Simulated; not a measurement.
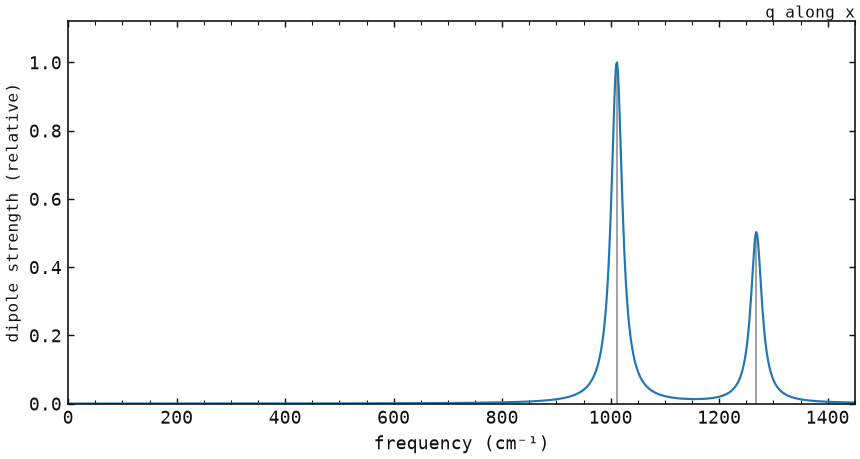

Caption: Polar optical modes, transverse and longitudinal, approaching the zone centre along x for NaH, space group Fm-3m (No. 225). Lines are broadened by Lorentzians of 25 cm⁻¹ full width; the spectrum is scaled to its strongest line.

The transverse (TO, twofold) lines lie at 1011.3 and the longitudinal (LO) ones at 1268.6 cm⁻¹, the same along x, y and z by the cubic symmetry.

How it was computed, with an electronic-structure code: optical phonons of an insulator on the approach to the zone centre along x, y and z with the field of polar modes, imaginary frequencies are negative; plane waves with PAW datasets. Level: PBEsol, no spin polarisation.

wave cutoff 420 eV; k mesh 10×10×10; occupations fixed; pressure 25 GPa.

Structure:
```xyz
2
Lattice="0.0000 2.0634 2.0634 2.0634 0.0000 2.0634 2.0634 2.0634 0.0000" Properties=species:S:1:pos:R:3 pbc="T T T"
Na    0.0000    0.0000    0.0000
H     2.0634    2.0634    2.0634
```

Cost: the PBEsol phonon run behind this took 10 s on one thread of Arm Neoverse N1, with a peak memory of 0.38 GiB. The host was shared, so the time is rough. The program was a development build.
